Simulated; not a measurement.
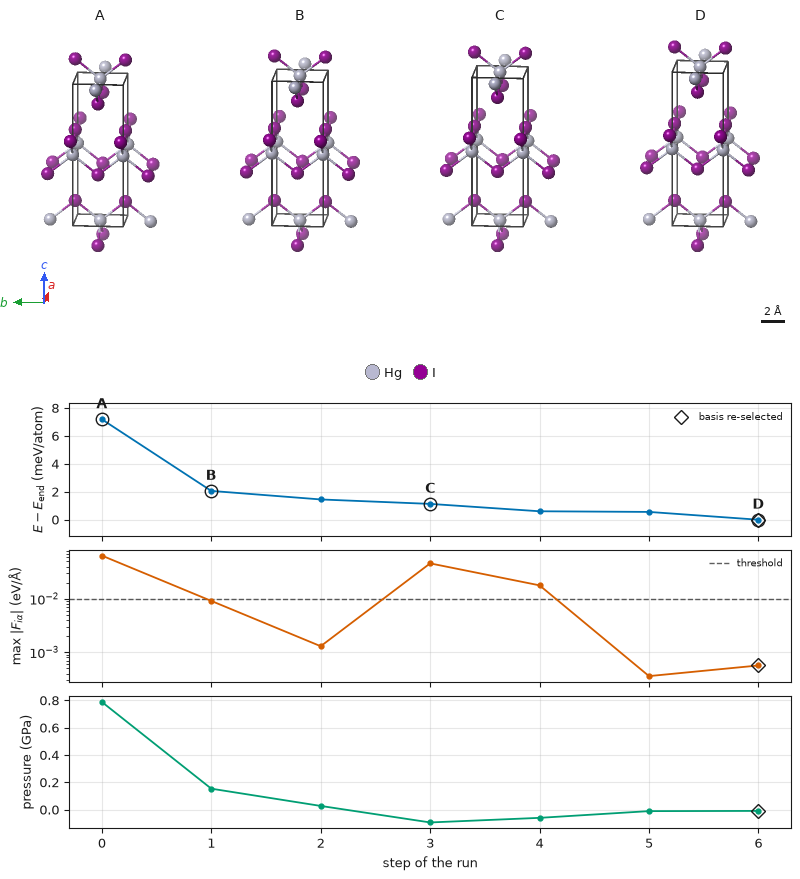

Frames of a relaxation of solid HgI$_{2}$ (set up in P4_2/nmc), marked on the history of the run. A ball-and-stick model of the cell of the calculation, seen from a free direction.

The calculation used an electronic-structure code, DFT PBE, scalar-relativistic, plane waves, PAW. Settings: plane-wave cutoff 420 eV; k-point mesh 6 × 6 × 2; occupations gaussian; smearing width 0.02 eV; no spin polarisation; cell and atoms relaxed; force threshold 0.01 eV/Å; at most 80 steps.

### What happens along the run?

The largest moves relative to the cell, 0.15 Å, are those of I atoms. Hg stays in place. The volume changes by +11.2 %, with a = b 4.460 → 4.518 Å (+1.3 %), c 12.868 → 13.939 Å (+8.3 %). Among the contacts that change: Hg–I 2.841 → 2.864 Å. The space group stays P4_2/nmc (No. 137). Over 5 accepted moves (6 points after the start) the energy falls by 7.2 meV per atom. The largest force component goes from 0.064 to 0.00057 eV/Å. Pressure: 0.79 GPa at the start and −0.01 GPa at the end. The SCF was repeated once at an unchanged geometry on a basis and grid sized afresh for the cell, which shifted the energy by 0.6 meV per atom at most. Cost: 4.3 min on 1 thread of Arm Neoverse N1 (shared host), peak memory 0.65 GiB. From step 0 to 1: I atoms move most (0.05 Å), volume +5.5 %, energy −5.1 meV per atom. From step 1 to 3: I atoms move most (0.03 Å), volume +2.5 %, energy −0.9 meV per atom. From step 3 to 6: I atoms move most (0.06 Å), volume +2.9 %, energy −1.1 meV per atom.
